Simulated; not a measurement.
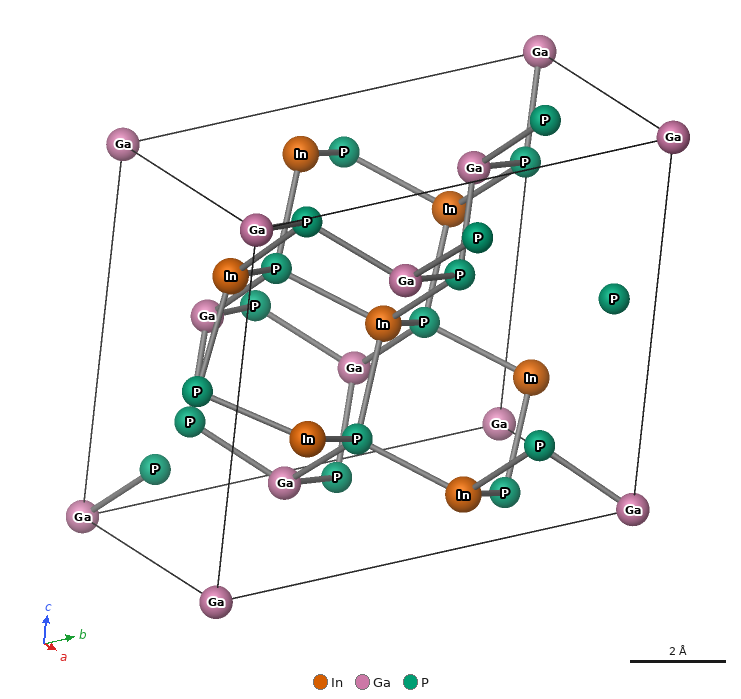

Crystal structure, ball-and-stick style, seen slightly off an axis. The wireframe shows the simulation cell.

The box has a = 9.083 Å, b = 9.083 Å, c = 9.083 Å, α = 72.36°, β = 72.36°, γ = 72.36°.

Bonds shown: Ga–P up to 2.98 Å, In–P up to 3.23 Å (cut-off distances).

The composition is In₇Ga₆P₁₄.

Which atoms are bonded to In?

Answer. Each In has four P in a distorted tetrahedral arrangement at about 2.5 to 2.6 Å.

Describe the connectivity.

Answer. The bonds build a three-dimensional framework.

The initial geometry was a structure listed in the Materials Project, repeated into a supercell with a point defect put in. The atoms were relaxed in a fixed cell with DFT PBE, scalar-relativistic, plane waves, PAW.

The PBE relaxation behind this (27 atoms in its input) took 1.7 min of wall time on 4 threads of Arm Neoverse V2, with a peak memory of 2.3 GiB. The host was shared, and the program was a development build.
